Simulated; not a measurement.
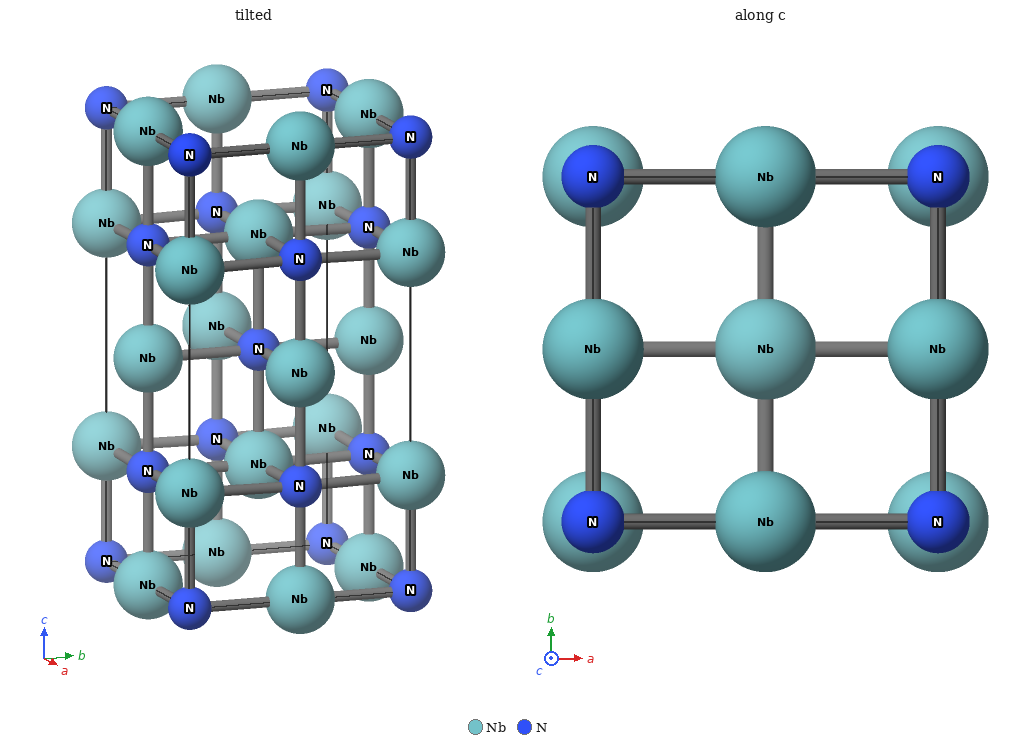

The crystal in a ball-and-stick representation, seen slightly off an axis and along the c axis. Atoms at the boundary of the conventional unit cell (the box) are drawn once for each face, edge or corner they touch. Cell: a = 4.40 Å, b = 4.40 Å, c = 8.66 Å, α = 90.00°, β = 90.00°, γ = 90.00°.

The structure comes from a structure listed in the Materials Project. Earlier steps of the study, as a rule a relaxation of our own, may have changed the cell and positions, so they can lie some per cent off the listed ones. It went into a calculation with the program.

Caption:

The material is Nb$_{4}$N$_{3}$. Space group I4/mmm (No. 139), lattice body-centred tetragonal. Cell content 8 Nb, 6 N; Z = 2. About every N there are six Nb in an octahedral arrangement at about 2.2 Å. Nb takes two kinds of site: 4c with four N in a square planar arrangement at about 2.2 Å; 4e with five N in a square pyramidal arrangement at about 2.2 Å. Not all metal-metal contacts are counted. The bonds build a three-dimensional framework.

Computational set-up: DFT PBE, scalar-relativistic, plane waves, PAW, 420 eV cutoff, k-points about 0.17 Å⁻¹ apart, Gaussian smearing of 0.1 eV, no spin polarisation.

Predict the gap.

A metal: bands cross the Fermi level.

Predict the Bader charges.

Nb +1.15 to +1.47 e; N -1.77 to -1.71 e.

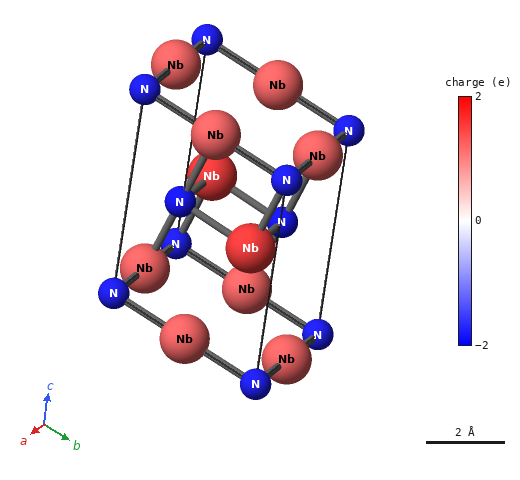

The atoms coloured by those charges. The run's cell of 7 atoms is drawn in a reduced setting, so axes and origin can differ from the first picture.

Can this geometry be taken as optimised?

Yes. All forces vanish to within 0.01 eV/Å. The pressure is 0.0 GPa, close to zero.

The PBE single point behind this (7 atoms in its input) took 2.4 min of wall time on one thread of Intel Xeon Platinum 8259CL (Skylake/Cascade Lake), with a peak memory of 1 GiB. Launch command: `dft run input.yaml --threads 1 --pin off --max-ram 2560MiB --backend cpu --events-out ev --progress --plain --runs-dir out`. The host was shared, so the time is rough. The program was a development build.
